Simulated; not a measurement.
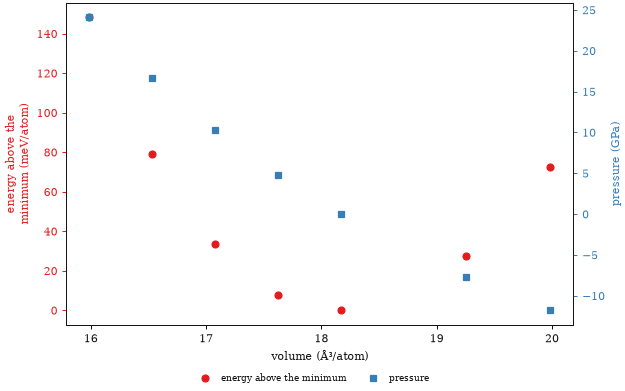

The picture above shows the energy above the minimum and pressure against volume for Hf₂Si, space group I4/mcm (No. 140).

The given structure:
```
CELL_PARAMETERS angstrom
-3.25533 3.25533 2.57161
3.25533 -3.25533 2.57161
3.25533 3.25533 -2.57161
ATOMIC_POSITIONS crystal
Hf 0.84325 0.65675 0.50000
Hf 0.34325 0.84325 0.18651
Hf 0.15675 0.34325 0.50000
Hf 0.65675 0.15675 0.81349
Si 0.75000 0.75000 0.00000
Si 0.25000 0.25000 0.00000
```

Calculation: third-order Birch-Murnaghan fit to density functional energies at scaled volumes of the given relaxed cell, shape and atoms relaxed at each volume (as far as symmetry leaves them free); energies count from the fitted minimum; plane waves with PAW datasets, Γ-centred k mesh. Level: PBEsol, no spin polarisation.

```
       setting     value
   wave cutoff    420 eV
        k mesh  10×10×10
   occupations  Gaussian
smearing width    0.1 eV
```

The point at volume 18.713 Å³/atom is left out of the plot. What does the calculation give there?

| volume (Å³/atom) | energy above the minimum (meV/atom) | pressure (GPa) |
| --- | --- | --- |
| 18.713 | 7.2 | −4.15 |

Wall times with 6 atoms in the input, where recorded: PBEsol fixed-volume relaxation (7 runs), 66 s to 2.3 min each on one thread of AMD EPYC 7B13 (Zen 3); PBEsol cell relaxation, 3.2 min on one thread of AMD EPYC 7R43 (Zen 3). The times give a sense of scale, and aren't a controlled comparison. The hosts were shared, so the times are rough. The program was a development build.
